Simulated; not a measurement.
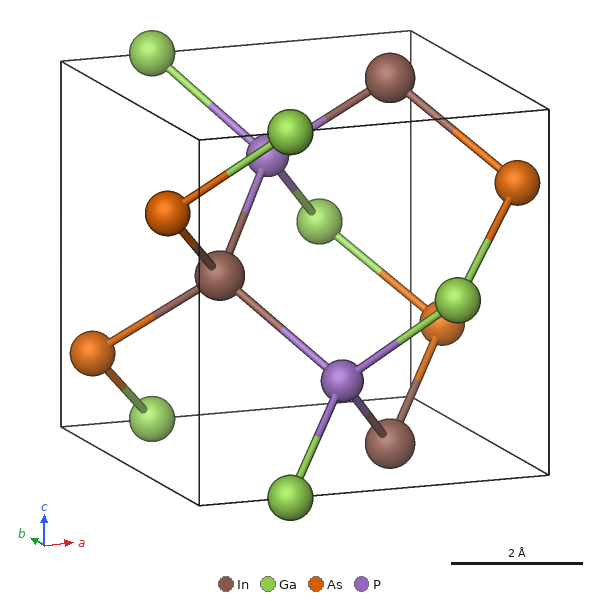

Ball-and-stick drawing of the structure, looking slightly off an axis. Thin lines show the conventional unit cell, with boundary atoms drawn in all their periodic places.

The lattice constants are a = 5.75 Å, b = 5.80 Å, c = 5.74 Å, α = 90.00°, β = 90.00°, γ = 90.00°.

Contacts drawn as bonds: As–Ga up to 3.10 Å, As–In up to 3.27 Å, Ga–P up to 2.98 Å, In–P up to 3.20 Å (cut-off distances).

**Formula?**

InGaAsP. The cell holds 2 In, 2 Ga, 2 As, 2 P, counting shared atoms by their share.

**Space group?**

P222_1 (No. 17), with In on 2b, Ga on 2a, As on 2c and P on 2d.

**Which atoms are bonded to P?**

Each P has two In and two Ga in a distorted tetrahedral arrangement (about 2.5 Å to In, 2.4 Å to Ga).

**Describe the bonded network.**

The bonds build a three-dimensional framework.

Provenance: a structure listed in the Materials Project, with elements exchanged, so it need not be a known form of the compound. This is the structure after a relaxation with DFT PBEsol, scalar-relativistic, plane waves, PAW.

Time and hardware: the PBEsol cell relaxation behind this (8 atoms in its input) needed 7.9 min of wall time on one thread of Arm Neoverse V1, with a peak memory of 0.76 GiB. The host was shared, and the program was a development build.
